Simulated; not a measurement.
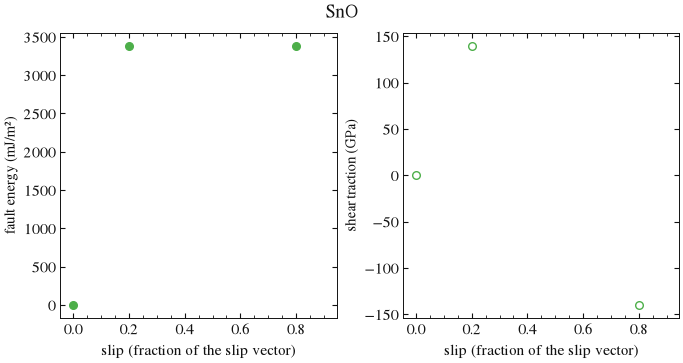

Plotted: fault energy and shear traction against slip for SnO, space group P4/nmm (No. 129).

The given structure:
```xyz
8
Lattice="-3.8371 0.0000 0.0000 0.0000 -3.8371 0.0000 0.0000 0.0000 9.5243" Properties=species:S:1:pos:R:3 pbc="T T T"
Sn   -3.8371   -1.9185    6.4996
Sn   -3.8371   -1.9185    1.7374
Sn   -1.9185   -3.8371    8.9450
Sn   -1.9185   -3.8371    4.1829
O     0.0000    0.0000    5.3412
O     0.0000    0.0000    0.5791
O    -1.9185   -1.9185    5.3412
O    -1.9185   -1.9185    0.5791
```

How it was computed, with an electronic-structure code: rigid slide of a crystal across a plane by tilting cell vector c, one fault a cell, unrelaxed, by plane-wave density functional theory with PAW datasets, free energies less that of the undisturbed cell; scalar-relativistic. Level: PBE with D3(BJ), no spin polarisation.

wave cutoff 420 eV; k mesh 12×12×5; occupations Gaussian; smearing width 0.15 eV; k shift (0, 0, 0) (mesh steps); start relaxed; height of the cut 0 (fraction of cell vector c); slip vector (1, 0) (multiples of cell vectors a and b).

The points at slip 0.7, 0.8 and 0.9 follow from computed ones by symmetry.

The points at slip 0.1, 0.3, 0.7 and 0.9 are left out of the plot. What values does the calculation give there?

```
slip (fraction of the slip vector)  fault energy (mJ/m²)  shear traction (GPa)
                               0.1                 475.4                    31
                               0.3               12768.4                   362
                               0.7               12768.4                  -362
                               0.9                 475.4                   -31
```

Limits of the calculation: atoms far too close at some points of the scan.

Cost: 4 of the runs behind this (PBE+D3(BJ) single point; inputs of 8 atoms) needed 12 to 82 s of wall time each, on 2 threads of Arm Neoverse V2. Launch command: `dft run input.yaml --threads 2 --pin off --max-ram 5120MiB --backend cpu --events-out ev --progress --plain --runs-dir out`. The hosts were shared, so the times are rough. The program was a development build.
